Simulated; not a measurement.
## Ta2N: 5 runs along one coordinate

System: Ta2N (P3m1, 3 atoms in the cell).
Method: DFT PBE, scalar-relativistic, plane waves, PAW, no spin polarisation.

The 5 runs differ only in the geometry, by a shift of atoms along one path in a fixed cell. The shift s is measured from run 3: Ta1 moves along the Cartesian direction (0.71, 0.71, 0.00). The structure derives from a Materials Project entry.

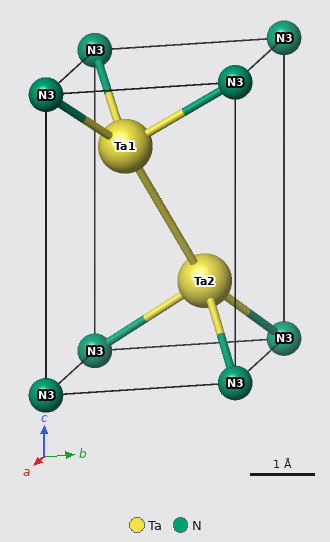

Figure 1. The structure of run 3 (ball-and-stick view of the cell of the calculation, seen slightly off an axis; atoms are numbered from 1 in the order of the input). An atom can appear more than once, as a periodic image.

### Input of run 3
```yaml
crystal:
  lattice:
    - [3.1011400595, 0.0, 0.0]
    - [-1.5505700297, 2.6856660722, 0.0]
    - [0.0, 0.0, 4.8818900388]
  atoms:
    - { symbol: Ta, position: [0.6666666667, 0.3333333333, 0.7653889024] }
    - { symbol: Ta, position: [0.3333333333, 0.6666666667, 0.2550949674] }
    - { symbol: "N", position: [0.0, 0.0, 0.0] }
basis:
  ecutwfc: 420
kpoints:
  mp_grid: { grid: [18, 18, 10] }
hamiltonian:
  xc: pbe
scf:
  occupations: { method: gaussian, width: 0.15 }
output:
  forces: true
  stress: true
  eigenvalues: true
```

Command:
```bash
dft run input.yaml --threads 2 --pin off --max-ram 5120MiB --backend cpu --events-out ev --progress --plain --runs-dir out
```

Lattice vectors (Å) and fractional positions of run 3:
```
   3.101140    0.000000    0.000000
  -1.550570    2.685666    0.000000
   0.000000    0.000000    4.881890
Ta  0.666667  0.333333  0.765389
Ta  0.333333  0.666667  0.255095
N   0.000000  0.000000  0.000000
```

Run 2 differs from it as follows:
```diff
-    - { symbol: Ta, position: [0.6666666667, 0.3333333333, 0.7653889024] }
+    - { symbol: Ta, position: [0.6307006977, 0.3070044167, 0.7653889024] }
```

### Results, with one run withheld

```tsv
run	shift s of Ta1 (Å)	free energy per atom, from the lowest run given (meV)	pressure (GPa)	force along the path (eV/Å)
1	−0.2000	67.59	6.40	2.167
2	−0.1000	?	?	?
3	0.0000	0.00	3.29	0.000
4	0.1000	14.37	3.99	−0.839
5	0.2000	55.45	5.96	−1.627
```

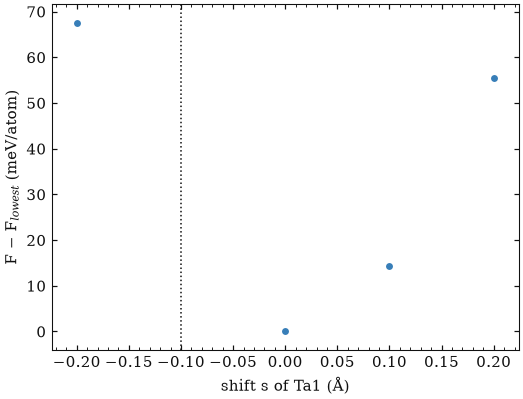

Figure 2. Free energy per atom of the runs given; the dotted line marks run 2.

Fit the runs given and predict run 2.

A quadratic polynomial in the coordinate, fitted to the 4 runs given, misses them by at most 1.18 meV per atom. With x = s − 0.0250, it reads F = 1.1114 + 47.102 x + 1519.6 x² (meV per atom). At run 2 it gives 18.97 meV per atom, and the run itself gives 15.91. The slope of the fit gives a force −dF/ds of 0.998 eV/Å along the path (summed over the atoms that move), and the printed forces give 0.976 eV/Å. The fit has its minimum at s = 0.0095 Å. The fit misses that run by 3.06 meV per atom.

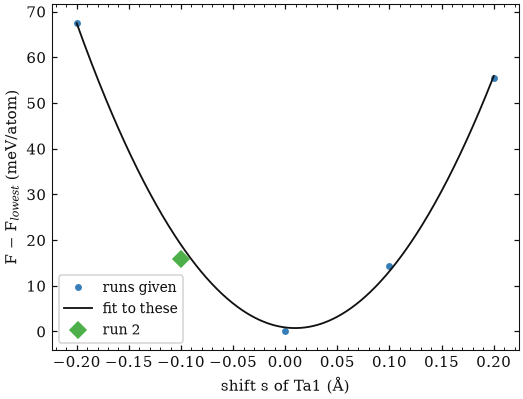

Figure 3. The fit and the withheld run.

### Output, shortened to warnings, some set-up lines, iterations and results (run 2)
```
Basis set: ecut = 420 eV, 773 PW (Γ), exchange–correlation on 48×48×72 points (8 copies of the dense FFT grid, shifted against one another)
Symmetry: 1 space group operations
k-points: 1624 of 3240 (time reversal used)
Initial density: superposition of atomic densities (neutral atoms: chi_scale 0, normalization atom), corrected by the library's trained network
[...]
SCF iter   1: F=—  HF=-20250.800086 eV  |F-HF|=—  |Δ(HF+E_count)|=         —  Δρ=6.04e-3  dr2=1.76e-2  ethr=1.77e-3  ⟨swp⟩=5.0  Hψ=142969  notcnv=0
SCF iter   2: F=—  HF=-20250.797661 eV  |F-HF|=—  |Δ(HF+E_count)|=   2.42e-3  Δρ=3.68e-3  dr2=6.57e-3  ethr=5.69e-5  ⟨swp⟩=1.0  Hψ=45472  notcnv=0
SCF iter   3: F=—  HF=-20250.796574 eV  |F-HF|=—  |Δ(HF+E_count)|=   1.09e-3  Δρ=1.10e-3  dr2=8.63e-4  ethr=2.12e-5  ⟨swp⟩=2.0  Hψ=37889  notcnv=0
SCF iter   4: F=—  HF=-20250.796396 eV  |F-HF|=—  |Δ(HF+E_count)|=   1.79e-4  Δρ=3.00e-4  dr2=2.91e-5  ethr=2.78e-6  ⟨swp⟩=2.0  Hψ=43960  notcnv=0
SCF iter   5: F=—  HF=-20250.796405 eV  |F-HF|=—  |Δ(HF+E_count)|=   9.50e-6  Δρ=5.66e-5  dr2=1.48e-6  ethr=9.40e-8  ⟨swp⟩=2.0  Hψ=42761  notcnv=0
SCF iter   6: F=—  HF=-20250.796405 eV  |F-HF|=—  |Δ(HF+E_count)|=   1.62e-7  Δρ=1.49e-5  dr2=1.21e-7  ethr=4.77e-9  ⟨swp⟩=2.0  Hψ=44056  notcnv=0
SCF iter   7: F=-20250.796405 eV  HF=-20250.796405 eV  |F-HF|=2.21e-8  |Δ(HF+E_count)|=   8.89e-9  Δρ=5.37e-6  dr2=2.64e-8  ethr=3.23e-10  ⟨swp⟩=5.2  Hψ=113357  notcnv=0
SCF 1 converged in 7 iterations: F = -20250.796405 eV  dr2 = 2.64e-8
SCF converged after 7 iterations
Free energy (F): -20250.796405 eV
Harris-Foulkes:  -20250.796405 eV  (|F-HF|=2.21e-8)
Internal energy: -20250.784203 eV  (E = F + TS)
E sigma→0 (E₀):  -20250.790304 eV
Entropy (-TS):   -0.012202 eV (-4.067 meV/atom)
Fermi energy:    19.659634 eV
--- Per-component energies (eV) ---
  E_band       = -179.265690
  E_kinetic    = 866.434896
  E_local      = -1294.264314  (includes V_loc(G=0)·N_el)
  E_nonlocal   = 74.020309
  E_hartree    = 453.541130
  E_xc         = -498.579430
  E_vxc        = -486.635280  (∫ρ·V_xc dr)
  E_paw        = -16921.010815  (= ΣΔE_a)
  E_vpaw       = -245.904067  (= ΣTr[D̂ρ^β])
  E_aug_tail   = 0.000404  (compensation charges beyond the density's cutoff)
  E_ewald      = -2930.926382
  E_smearing   = -0.012202  (= −TS)
  E_closure    = 0.000000  (closes the sum)
  Σ components = -20250.796405   (vs F -20250.796405, Δ=0.00e0)
--- Forces (eV/Å), atoms counted from 1 ---
  atom   1  Ta     0.73845523     0.64151986    -1.74667934
  atom   2  Ta    -0.01303766    -0.02776260     0.87618145
  atom   3  N     -0.72541235    -0.61375167     0.87061291
  max |Σ_I F_I| component: 1.15e-4 eV/Å
--- Stress (GPa, compression-positive) ---
        6.196899       1.133878      -2.722076
        1.133878       4.684431      -2.248649
       -2.722076      -2.248649       1.266222
  P = ⅓ Tr σ = 4.0492 GPa (40.492 kbar)
```

Notes: Spin–orbit coupling is left out, which matters for Ta. The cell holds an odd number of electrons but the run has no spin polarisation.

Run times: 5 timed runs behind this (PBE single point; inputs of 3 atoms) took 3.4 to 17 s of wall time each (median 16 s), on 2 threads of AMD EPYC 9R45 (Zen 5). The hosts were shared, so the times are rough. The program was a development build.
